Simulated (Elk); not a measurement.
Band-structure calculation, with input and output: YRh (part 2 of 2)

The same run, continued: YRh (2 atoms in the cell); DFT, PBEsol, all-electron APW+lo, non-relativistic limit (speed of light scaled up), no spin polarisation (Elk 11.2.3 (patched build)); R·Gmax 7.5, 9×9×9 k-mesh. The structure derives from an entry of the Crystallography Open Database. It belongs to a series of runs on one base structure; here: speed of light scaled by 100.

Geometry of the input (Å; fractional positions):
```
3.4070  0.0000  0.0000
0.0000  3.4070  0.0000
0.0000  0.0000  3.4070
Y  0.5000  0.5000  0.5000
Rh 0.0000  0.0000  0.0000
```

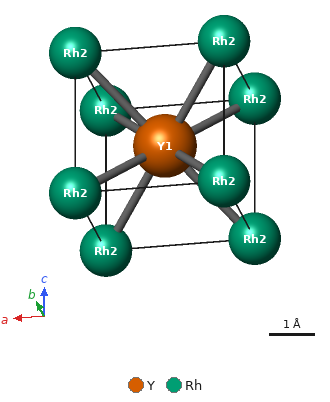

Fig. 1: The structure as given in the input (ball-and-stick view of the cell of the calculation, seen at an oblique angle; atoms are numbered from 1 in the order of the input).

### INFO.OUT, continued
```
Energies :
 Fermi                       :     0.19894543589582
 sum of occupied eigenvalues :     -4748.8731639952
 electron kinetic            :      8007.3767652645
 core electron kinetic       :      7808.6887962234
 Coulomb                     :     -15785.690847999
 Coulomb potential           :     -12444.882988317
 nuclear-nuclear             :     -999.94239965063
 electron-nuclear            :     -17154.370136239
 Hartree                     :      2368.6216878907
 Madelung                    :     -9563.2493538405
 xc potential                :     -311.36694094275
 exchange                    :     -234.17349059872
 correlation                 :     -4.9594482407568
 electron entropic           :    -0.20642967510418E-03
 total energy                :     -8017.4472280036

Charges :
 core                        :    56.00000000
 valence                     :    28.00000000
 interstitial                :    2.960741248
 muffin-tins (core leakage)
  species : 1 (Y)
   atom 1                    :    37.12184496     (  0.5335245135E-05)
  species : 2 (Rh)
   atom 1                    :    43.91741379     ( -0.1145912563E-05)
 total in muffin-tins        :    81.03925875
 total calculated charge     :    83.99982913
 total charge                :    84.00000000
 error                       :   0.1708721081E-03

┌─────────────────┐
│ Loop number : 2 │
└─────────────────┘

Energies :
 Fermi                       :     0.19941674500448
 sum of occupied eigenvalues :     -4748.8950254651
 electron kinetic            :      8003.9323675421
 core electron kinetic       :      7806.0945264640
 Coulomb                     :     -15785.929212526
 Coulomb potential           :     -12444.619686088
 nuclear-nuclear             :     -999.94239965063
 electron-nuclear            :     -17155.122804893
 Hartree                     :      2369.1359920179
 Madelung                    :     -9563.6193694818
 xc potential                :     -308.20770691950
 exchange                    :     -234.19313099825
 correlation                 :     -4.9595467499616
 electron entropic           :    -0.20337852183780E-03
 total energy                :     -8021.1497261103

Charges :
 core                        :    56.00000000
 valence                     :    28.00000000
 interstitial                :    2.947554775
 muffin-tins (core leakage)
  species : 1 (Y)
   atom 1                    :    37.11025003     (  0.5332607341E-05)
  species : 2 (Rh)
   atom 1                    :    43.94219520     ( -0.1145926237E-05)
 total in muffin-tins        :    81.05244523
 total calculated charge     :    83.99983052
 total charge                :    84.00000000
 error                       :   0.1694834944E-03

RMS change in Kohn-Sham potential (target) :    4.663394239     (  0.1000000000E-05)
Absolute change in total energy (target)   :    3.702498107     (  0.1000000000E-04)

[... loops left out ...]

┌──────────────────┐
│ Loop number : 20 │
└──────────────────┘

Energies :
 Fermi                       :     0.31239122292369
 sum of occupied eigenvalues :     -4741.6981720479
 electron kinetic            :      8012.8846937905
 core electron kinetic       :      7808.7623696550
 Coulomb                     :     -15790.461430207
 Coulomb potential           :     -12439.822774548
 nuclear-nuclear             :     -999.94239965063
 electron-nuclear            :     -17169.268552530
 Hartree                     :      2378.7495219742
 Madelung                    :     -9570.5500429328
 xc potential                :     -314.76009129044
 exchange                    :     -234.56691674562
 correlation                 :     -4.9618492502935
 electron entropic           :    -0.23682121775572E-03
 total energy                :     -8017.1057392334

Charges :
 core                        :    56.00000000
 valence                     :    28.00000000
 interstitial                :    2.718814589
 muffin-tins (core leakage)
  species : 1 (Y)
   atom 1                    :    37.02367810     (  0.5077893476E-05)
  species : 2 (Rh)
   atom 1                    :    44.25750731     ( -0.1146261727E-05)
 total in muffin-tins        :    81.28118541
 total calculated charge     :    83.99985828
 total charge                :    84.00000000
 error                       :   0.1417228421E-03

RMS change in Kohn-Sham potential (target) :   0.8551071909E-06 (  0.1000000000E-05)
Absolute change in total energy (target)   :   0.1792642252E-05 (  0.1000000000E-04)

Convergence targets achieved

┌──────────────────┐
│ Loop number : 21 │
└──────────────────┘

Energies :
 Fermi                       :     0.31239125992625
 sum of occupied eigenvalues :     -4741.6981716662
 electron kinetic            :      8012.8846904884
 core electron kinetic       :      7808.7623687126
 Coulomb                     :     -15790.461426814
 Coulomb potential           :     -12439.822779165
 nuclear-nuclear             :     -999.94239965063
 electron-nuclear            :     -17169.268541059
 Hartree                     :      2378.7495138954
 Madelung                    :     -9570.5500372311
 xc potential                :     -314.76008298936
 exchange                    :     -234.56691643897
 correlation                 :     -4.9618492464713
 electron entropic           :    -0.23682109272652E-03
 total energy                :     -8017.1057388319

Charges :
 core                        :    56.00000000
 valence                     :    28.00000000
 interstitial                :    2.718814765
 muffin-tins (core leakage)
  species : 1 (Y)
   atom 1                    :    37.02367825     (  0.5077895477E-05)
  species : 2 (Rh)
   atom 1                    :    44.25750699     ( -0.1146262296E-05)
 total in muffin-tins        :    81.28118524
 total calculated charge     :    83.99985828
 total charge                :    84.00000000
 error                       :   0.1417228133E-03

┌──────────────────────────────┐
│ Self-consistent loop stopped │
└──────────────────────────────┘

Wrote STATE.OUT
```

### File EVALCORE.OUT
```
Species :    1 (Y), atom :    1
 n =  1, l =  0, k =  1 :   -605.5724770
 n =  2, l =  0, k =  1 :   -81.29570502
 n =  2, l =  1, k =  1 :   -74.26267659
 n =  2, l =  1, k =  2 :   -74.26240811
 n =  3, l =  0, k =  1 :   -12.46987920
 n =  3, l =  1, k =  1 :   -9.862053403
 n =  3, l =  1, k =  2 :   -9.862011703
 n =  3, l =  2, k =  2 :   -5.120241232
 n =  3, l =  2, k =  3 :   -5.120233294

Species :    2 (Rh), atom :    1
 n =  1, l =  0, k =  1 :   -821.2194682
 n =  2, l =  0, k =  1 :   -116.3835374
 n =  2, l =  1, k =  1 :   -107.8801605
 n =  2, l =  1, k =  2 :   -107.8796633
 n =  3, l =  0, k =  1 :   -20.30144180
 n =  3, l =  1, k =  1 :   -16.93383059
 n =  3, l =  1, k =  2 :   -16.93374564
 n =  3, l =  2, k =  2 :   -10.72248316
 n =  3, l =  2, k =  3 :   -10.72246505
```

### File EFG.OUT
```
(electric field gradient tensor is in Cartesian coordinates)


Species :    1 (Y), atom :    1

 EFG tensor :
 -0.1688493798E-17  0.3268124816E-16 -0.7652444430E-17
  0.3268124816E-16 -0.4368144384E-17  0.6887216837E-17
 -0.7652444430E-17  0.6887216837E-17  0.6056638182E-17
 trace :  -0.7780756975E-31
 eigenvalues :
 -0.3812379272E-16  0.8417778442E-17  0.2970601427E-16


Species :    2 (Rh), atom :    1

 EFG tensor :
  0.5877357323E-17  0.2898988098E-16  0.4474219339E-16
  0.2898988098E-16  0.1226658243E-16  0.1633670576E-16
  0.4474219339E-16  0.1633670576E-16 -0.1814393976E-16
 trace :   0.9244463733E-32
 eigenvalues :
 -0.5286904925E-16 -0.9201415221E-17  0.6207046447E-16
```

### File LINENGY.OUT
```
Species : 1 (Y), atom : 1
 APW functions :
  l = 0, energy derivative = 0 :   0.1500000000
  l = 1, energy derivative = 0 :   0.1500000000
  l = 2, energy derivative = 0 :   0.1500000000
  l = 3, energy derivative = 0 :   0.1500000000
  l = 4, energy derivative = 0 :   0.1500000000
  l = 5, energy derivative = 0 :   0.1500000000
  l = 6, energy derivative = 0 :   0.1500000000
  l = 7, energy derivative = 0 :   0.1500000000
  l = 8, energy derivative = 0 :   0.1500000000
 local-orbital functions :
  l.o. = 1, l = 0, energy derivative = 0 :   0.1500000000
  l.o. = 1, l = 0, energy derivative = 1 :   0.1500000000
  l.o. = 2, l = 1, energy derivative = 0 :   0.1500000000
  l.o. = 2, l = 1, energy derivative = 1 :   0.1500000000
  l.o. = 3, l = 2, energy derivative = 0 :   0.1500000000
  l.o. = 3, l = 2, energy derivative = 1 :   0.1500000000
  l.o. = 4, l = 0, energy derivative = 0 :   0.1500000000
  l.o. = 4, l = 0, energy derivative = 0 :   -1.158109947
  l.o. = 5, l = 1, energy derivative = 0 :   0.1500000000
  l.o. = 5, l = 1, energy derivative = 0 :  -0.4768078062

Species : 2 (Rh), atom : 1
 APW functions :
  l = 0, energy derivative = 0 :   0.1500000000
  l = 1, energy derivative = 0 :   0.1500000000
  l = 2, energy derivative = 0 :   0.1500000000
  l = 3, energy derivative = 0 :   0.1500000000
  l = 4, energy derivative = 0 :   0.1500000000
  l = 5, energy derivative = 0 :   0.1500000000
  l = 6, energy derivative = 0 :   0.1500000000
  l = 7, energy derivative = 0 :   0.1500000000
  l = 8, energy derivative = 0 :   0.1500000000
 local-orbital functions :
  l.o. = 1, l = 0, energy derivative = 0 :   0.1500000000
  l.o. = 1, l = 0, energy derivative = 1 :   0.1500000000
  l.o. = 2, l = 1, energy derivative = 0 :   0.1500000000
  l.o. = 2, l = 1, energy derivative = 1 :   0.1500000000
  l.o. = 3, l = 2, energy derivative = 0 :   0.1500000000
  l.o. = 3, l = 2, energy derivative = 1 :   0.1500000000
  l.o. = 4, l = 0, energy derivative = 0 :   0.1500000000
  l.o. = 4, l = 0, energy derivative = 0 :   -2.334770008
  l.o. = 5, l = 1, energy derivative = 0 :   0.1500000000
  l.o. = 5, l = 1, energy derivative = 0 :   -1.313381749
  l.o. = 6, l = 2, energy derivative = 0 :   0.1500000000
  l.o. = 6, l = 2, energy derivative = 0 :   0.2826960441
```

### Summary

- outcome: converged
- space group (tolerance 0.01 Å): Pm-3m (221)
- total energy: −8017.105739 hartree
- Fermi energy: 0.312391 hartree
- electronic character: metal
- hardware: 1 thread of Arm Neoverse N1, 60 GiB of memory available, shared host
- wall time: 33 s
- peak memory: 0.06 GiB
